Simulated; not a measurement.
```
CELL_PARAMETERS angstrom
-4.00710 4.00710 -4.00710
4.00710 -4.00710 -4.00710
-4.00710 -4.00710 4.00710
ATOMIC_POSITIONS crystal
Be 0.00000 0.25000 0.75000
Li 0.75171 0.25000 0.99829
Li 0.50000 0.25000 0.25000
Li 0.24829 0.00171 0.75000
Li 0.24829 0.25000 0.50171
Li 0.00000 0.00171 0.99829
Li 0.75171 0.00171 0.25342
Li 0.50000 0.75000 0.75000
Li 0.50342 0.00171 0.50171
Li 0.24829 0.74658 0.99829
Li 0.00000 0.75000 0.25000
Li 0.75171 0.49829 0.75000
Li 0.75171 0.75342 0.50171
Li 0.49658 0.49829 0.99829
Li 0.24829 0.49829 0.24658
Li 0.00000 0.49829 0.50171
H 0.78265 0.25000 0.53265
H 0.50000 0.25000 0.75000
H 0.21735 0.25000 0.96735
H 0.00000 0.03265 0.53265
H 0.00000 0.25000 0.25000
H 0.78265 0.03265 0.75000
H 0.50000 0.00000 0.00000
H 0.25000 0.75000 0.50000
H 0.25000 0.00000 0.25000
H 0.00000 0.75000 0.75000
H 0.75000 0.75000 0.00000
H 0.50000 0.50000 0.50000
H 0.50000 0.75000 0.25000
H 0.21735 0.46735 0.75000
H 0.00000 0.46735 0.96735
H 0.75000 0.50000 0.25000
```

Computed with DFT PBE, scalar-relativistic, plane waves, PAW.

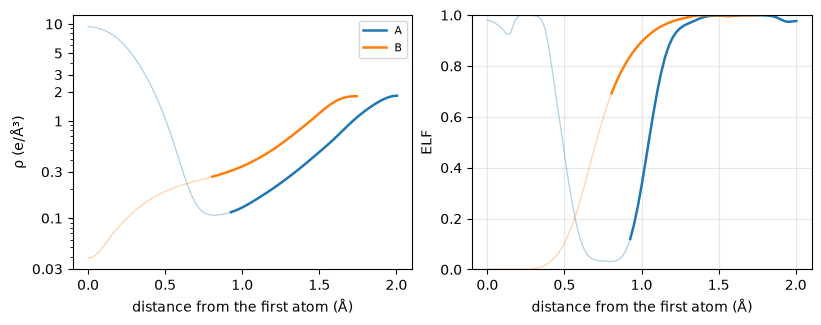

Li15BeH16 (cell charge −1, with a compensating background) (cell with a defect). Valence pseudo-density and electron localisation function along straight lines between neighbouring atoms. Thin, pale parts lie inside the atomic spheres.

In a PAW calculation such maps are meaningful between the atoms, not at the nuclei.

Question: Which curve belongs to which contact (Be–H and Li–H)? The first atom named is at distance zero.

Answer: Curve A: Li–H (2.00 Å): the density is about 0.13 e/Å³ at the midpoint; the ELF climbs to about 1 towards the hydrogen. Curve B: Be–H (1.74 Å): ρ at the midpoint is about 0.29 e/Å³; the ELF climbs to about 1 towards the hydrogen.

The PBE relaxation behind this (32 atoms in its input) took 2.1 s on 4 threads of Arm Neoverse V1, with a peak memory of 0.51 GiB. The command was `dft run input.yaml --threads 4 --pin off --max-ram 6144MiB --backend cpu --events-out ev --progress --plain --runs-dir out`. The host was shared, and the program was a development build.
